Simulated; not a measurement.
# Calculations on Ag

### Vibrations

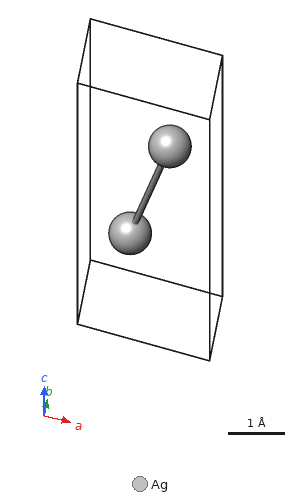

Lattice vibrations of a crystal of Ag relaxed at 7 GPa, space group P6₃/mmc (No. 194), at the zone centre. A ball-and-stick model of the cell of the calculation, seen from a free direction.

All numbers below come from DFT PBE, scalar-relativistic, plane waves, PAW. (plane-wave cutoff 420 eV; k-point mesh 18 × 18 × 10; occupations fermi dirac; smearing width 0.15 eV; target pressure 7 GPa; no spin polarisation)

The frequencies depend somewhat on the k-mesh and the smearing.

**List the optical modes.**

The calculation's cell holds 2 atoms, so there are 3 optical modes, in 2 levels. The optical modes span E₂g + B₁g. No level is unstable.

| level | symmetry | frequency (cm⁻¹) | activity |
| --- | --- | --- | --- |
| 1 | E₂g | 74 | Raman-active |
| 2 | B₁g | 185 | silent |

The displacement patterns (one member of each degenerate set):

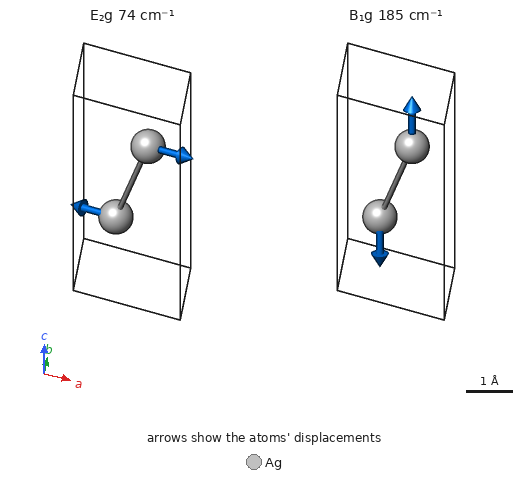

### One mode

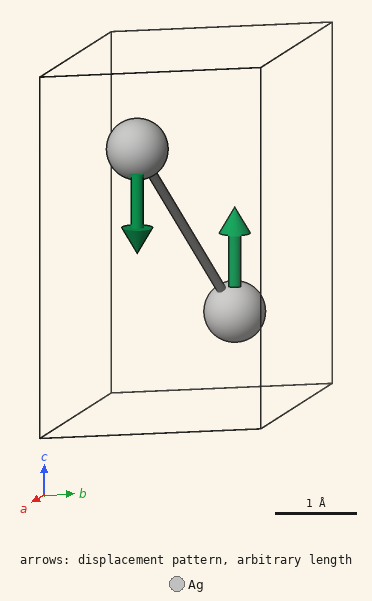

One vibrational mode of solid Ag relaxed at 18 GPa at the zone centre. Displacements are drawn as green arrows; their common scale and sign are arbitrary. Style: ball-and-stick. Shown: the cell of the calculation, slightly off an axis.

Computed with DFT PBE, scalar-relativistic, plane waves, PAW. (plane-wave cutoff 420 eV; k-point mesh 18 × 18 × 10; occupations fermi dirac; smearing width 0.15 eV; target pressure 18 GPa; no spin polarisation)

The frequencies depend somewhat on the k-mesh and the smearing.

**What mode is this, and where does it lie in the spectrum?**

This is the B₁g mode at 219 cm⁻¹, the highest optical level, silent by symmetry (neither infrared- nor Raman-active). All motion is along c; atoms of one kind move against one another, with no net shift of their sublattice.

### Softest mode

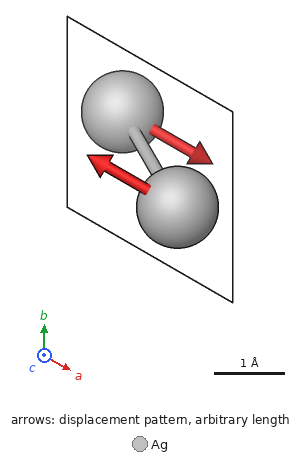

The lowest optical mode of solid Ag relaxed at 35 GPa, space group P6₃/mmc (No. 194), at the zone centre. The red arrows are the displacements of the atoms (eigenvector over the root of the mass), of arbitrary overall length and sign. A ball-and-stick model of the cell of the calculation, seen along the c axis.

The calculation used an electronic-structure code, DFT PBE, scalar-relativistic, plane waves, PAW. Settings: plane-wave cutoff 420 eV; k-point mesh 18 × 18 × 10; occupations fermi dirac; smearing width 0.15 eV; target pressure 35 GPa; no spin polarisation.

The frequencies depend somewhat on the k-mesh and the smearing.

> Is the structure stable against all modes at this point?

Yes: this softest mode has a real frequency, and so have all others here. That speaks for this wave vector alone: the rest of the zone isn't judged here. This is the E₂g mode (doubly degenerate; one member of the set is drawn) at 97 cm⁻¹, the lowest optical level, Raman-active by symmetry. All motion is along a; atoms of one kind move against one another, with no net shift of their sublattice.

Cost: 3 timed runs behind this (PBE phonon) took 42 to 47 s of wall time each, on one thread of Intel Xeon 6975P-C (Granite Rapids). Launch command: `dft run input.yaml --threads 1 --pin off --max-ram 3072MiB --backend cpu --events-out ev --progress --plain --runs-dir out`. The hosts were shared with other jobs. The program was a development build.
